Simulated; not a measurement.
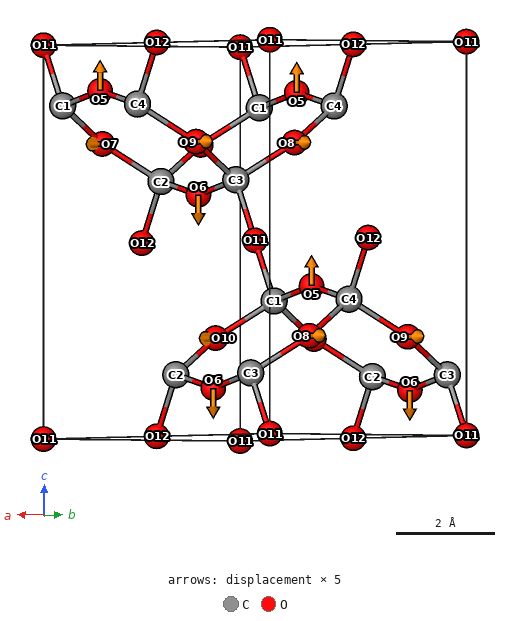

This is a relaxation of crystalline CO₂ (a generated structure, set up in Imma) (coarse preliminary run). The starting structure is drawn; orange arrows show the displacements (the part carried along by the change of the cell is left out), 5 times their true length.

Style: ball-and-stick. Shown: the conventional cell (2 times the calculation's cell), from a free direction. Lengths and directions refer to the drawn axes.

Case: Si → C on all its sites, cell and atoms relaxed.

The calculation used an electronic-structure code, DFT r2SCAN, scalar-relativistic, plane waves, PAW.

The input:
```yaml
crystal:
  lattice:
    - [-2.3898806764, 4.3502109287, 4.0466516692]
    - [2.3898806764, -4.3502109287, 4.0466516692]
    - [2.3898806764, 4.3502109287, -4.0466516692]
  atoms:
    - { symbol: C, position: [0.9294151599, 0.844827544, 0.0845876159] }
    - { symbol: C, position: [0.739760072, 0.155172456, 0.5845876159] }
    - { symbol: C, position: [0.0705848401, 0.155172456, 0.9154123841] }
    - { symbol: C, position: [0.260239928, 0.844827544, 0.4154123841] }
    - { symbol: O, position: [0.1307005234, 0.8807005234, 0.25] }
    - { symbol: O, position: [0.8692994766, 0.1192994766, 0.75] }
    - { symbol: O, position: [0.7928299686, 0.5, 0.7928299686] }
    - { symbol: O, position: [0.2071700314, 0.0, 0.7071700314] }
    - { symbol: O, position: [0.2071700314, 0.5, 0.2071700314] }
    - { symbol: O, position: [0.7928299686, 0.0, 0.2928299686] }
    - { symbol: O, position: [0.0, 0.0, 0.0] }
    - { symbol: O, position: [0.5, 0.0, 0.5] }
basis:
  ecutwfc: 500
kpoints:
  mp_grid: { grid: [6, 6, 6] }
hamiltonian:
  xc: r2scan
scf:
  occupations: { method: gaussian, width: 0.1 }
output:
  forces: true
  stress: true
  eigenvalues: true
relax:
  adjacent_minimum: "off"
  f_tol: 0.05
  max_steps: 60
  cell: { stress_tol: 0.5 }
```

Command:
```bash
dft run input.yaml --threads 2 --pin off --max-ram 5120MiB --backend cpu --events-out ev --progress --plain --runs-dir out
```

Q: Which element moves most?

A: Oxygen: up to 0.13 Å, against 0.01 Å for carbon.

Q: What happened in the run?

A: The largest moves relative to the cell, 0.13 Å, are those of O7, O8, O9 and O10. O8 goes along +b. By element the largest moves are O 0.13 Å, C 0.01 Å. The volume changes by −21.6 %, with a 4.780 → 4.401 Å (−7.9 %), b 8.700 → 8.011 Å (−7.9 %), c 8.093 → 7.480 Å (−7.6 %). Some distances before and after: C1–O11 1.456 → 1.353 Å, C1–O5 1.468 → 1.384 Å, C1–O10 1.466 → 1.385 Å. Among the angles between lasting bonds that change: C1–O5–C4 157.2° → 145.8°, C1–O7–C2 151.3° → 140.5°, O5–C4–O8 110.3° → 118.1°. The space group stays Imma (No. 74). The energy falls by 4.442 eV per cell of the calculation in 5 accepted moves (6 points after the start). The largest force component goes from 2.5 to 0.0053 eV/Å. The pressure goes from −27.60 to 0.09 GPa. At 1 point the geometry stayed and the basis and grid were re-selected for the new cell (energy shift of 32.2 meV per cell of the calculation at most each time).

The r2SCAN cell relaxation behind this (12 atoms in its input) needed 1.9 min (wall time) on 2 threads of virtual AMD Turin (Zen 5), with a peak memory of 1.1 GiB. The host was shared, and the program was a development build.
